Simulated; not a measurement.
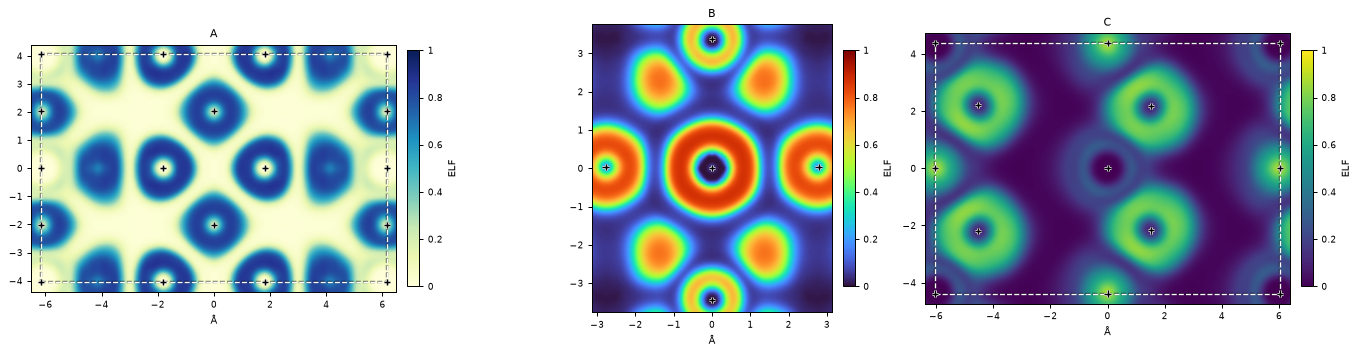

The ELF of 3 systems, each on a plane through atoms (crosses mark nuclei in the plane).

These are results of DFT PBE, scalar-relativistic, plane waves, PAW, not measurements.

System 1: InAgSe2, the (11̄0) plane of the conventional cell. Space group I-42d.

System 2: Sr2SnO4, the (11̄0) plane of the conventional cell. Space group P4₂/ncm; a structure from a database of computed crystals, not necessarily the ambient phase; changed on purpose from its base cell (volume × 0.94, shape and atoms relaxed); computed pressure about 8 GPa in this cell.

```
CELL_PARAMETERS angstrom
5.73681 0.00000 0.00000
0.00000 5.73681 0.00000
0.00000 0.00000 12.29576
ATOMIC_POSITIONS crystal
Sr 0.76298 0.26298 0.39728
Sr 0.26298 0.23702 0.60272
Sr 0.73702 0.76298 0.60272
Sr 0.23702 0.73702 0.39728
Sr 0.73702 0.23702 0.10272
Sr 0.23702 0.26298 0.89728
Sr 0.76298 0.73702 0.89728
Sr 0.26298 0.76298 0.10272
Sn 0.75000 0.25000 0.75000
Sn 0.25000 0.25000 0.25000
Sn 0.75000 0.75000 0.25000
Sn 0.25000 0.75000 0.75000
O 0.70735 0.20735 0.58505
O 0.20735 0.29265 0.41495
O 0.79265 0.70735 0.41495
O 0.29265 0.79265 0.58505
O 0.79265 0.29265 0.91495
O 0.29265 0.20735 0.08505
O 0.70735 0.79265 0.08505
O 0.20735 0.70735 0.91495
O 0.00000 0.00000 0.25000
O 0.50000 0.50000 0.75000
O 0.50000 0.50000 0.25000
O 0.00000 0.00000 0.75000
O 0.50000 0.00000 0.78087
O 0.00000 0.50000 0.21913
O 0.00000 0.50000 0.71913
O 0.50000 0.00000 0.28087
```

System 3: BaTiO3, the (010) plane of the conventional cell. Space group R3m; changed on purpose from its base cell (volume × 0.91, shape and atoms relaxed); computed pressure about 13 GPa in this cell; computed without spin polarisation.

```yaml
crystal:
  lattice:
    - [5.56274, 0.00000, 0.00000]
    - [-2.78137, 4.81748, 0.00000]
    - [0.00000, 0.00000, 6.81723]
  atoms:
    - { symbol: Ba, position: [0.00000, 0.00000, 0.00144] }
    - { symbol: Ba, position: [0.66667, 0.33333, 0.33477] }
    - { symbol: Ba, position: [0.33333, 0.66667, 0.66811] }
    - { symbol: Ti, position: [0.33333, 0.66667, 0.16242] }
    - { symbol: Ti, position: [0.00000, 0.00000, 0.49575] }
    - { symbol: Ti, position: [0.66667, 0.33333, 0.82909] }
    - { symbol: O, position: [0.49941, 0.99881, 0.00734] }
    - { symbol: O, position: [0.16607, 0.33215, 0.34067] }
    - { symbol: O, position: [0.83274, 0.66548, 0.67400] }
    - { symbol: O, position: [0.00119, 0.50059, 0.00734] }
    - { symbol: O, position: [0.66785, 0.83393, 0.34067] }
    - { symbol: O, position: [0.33452, 0.16726, 0.67400] }
    - { symbol: O, position: [0.49941, 0.50059, 0.00734] }
    - { symbol: O, position: [0.16607, 0.83393, 0.34067] }
    - { symbol: O, position: [0.83274, 0.16726, 0.67400] }
```

Question: Match each panel to its system.

Answer: Panel A is system 2, Sr2SnO4: the plane holds Sr, Sn and O. Sn–O (2.03 Å): the ELF peaks at about 0.80 in the valence shell of O, 0.6 Å from its nucleus, and is about 0.20 at the midpoint: no localised pair shows between them. Panel B is system 3, BaTiO3: the plane holds Ba, Ti and O. Ba–O (2.78 Å): the ELF is about 0.15 at the midpoint; a closed-shell, largely ionic contact. Panel C is system 1, InAgSe2: the plane holds In, Ag and Se. In–Se (2.65 Å): the ELF is about 0.50 at the midpoint.

Wall times: PBE fixed-volume relaxation (2 runs, 5 to 28 atoms), 54 to 67 s each on 2 to 8 threads; PBE cell relaxation (8 atoms), 1.7 min on 4 threads. They ran on Arm Neoverse V1. Launch command of the longest: `dft run input.yaml --threads 4 --pin off --max-ram 10240MiB --backend cpu --events-out ev --progress --plain --runs-dir out`. This isn't a like-for-like benchmark. The hosts were shared with other jobs. The program was a development build.
